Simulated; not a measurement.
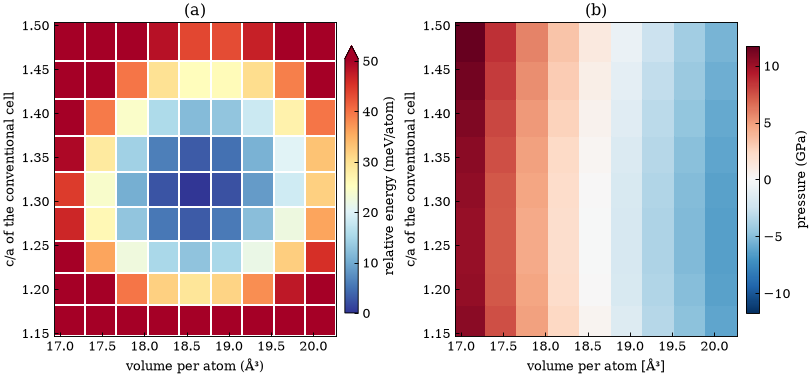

NiTe (P6_3/mmc, No. 194; 4 atoms in the cell). The energy is mapped over volume and the cell's shape. The first coordinate is: volume per atom; the second: c/a of the conventional cell. Nothing is relaxed (symmetry fixes all fractional coordinates). The scan uses a 9 × 9 grid. Points are written as (first, second). All energies are given in meV/atom relative to the lowest grid point. The runs have no spin polarisation; a magnetic state may lie lower. Theory: DFT PBE, scalar-relativistic, plane waves, PAW. Settings: cutoff 520 eV, k-mesh 12×12×8 in the order of the run's cell vectors, gaussian smearing 0.15 eV, no spin polarisation.

Panel (a) is the energy and panel (b) the computed pressure on the same grid.

Drawn: one coloured cell a grid point, one colour for all values above the top of the scale.

How does the pressure vary over the map, and what is it at the lowest grid point?

It runs from −6.5 GPa at (20.087 Å³, 1.274) to 11.7 GPa at (17.111 Å³, 1.481). At the lowest grid point, (18.599 Å³, 1.313), it is 0.0 GPa. The pressure is minus the slope of the energy with volume, so it vanishes at the true minimum, which need not be a grid point.

Cost: the run behind this (4 atoms in its input) needed 8.2 min of wall time on 4 threads of Arm Neoverse V1. Command: `dft run input.yaml --threads 4 --pin off --max-ram 8192MiB --backend cpu --events-out ev --progress --plain --runs-dir out`. The host was shared with other jobs. The program was a development build.
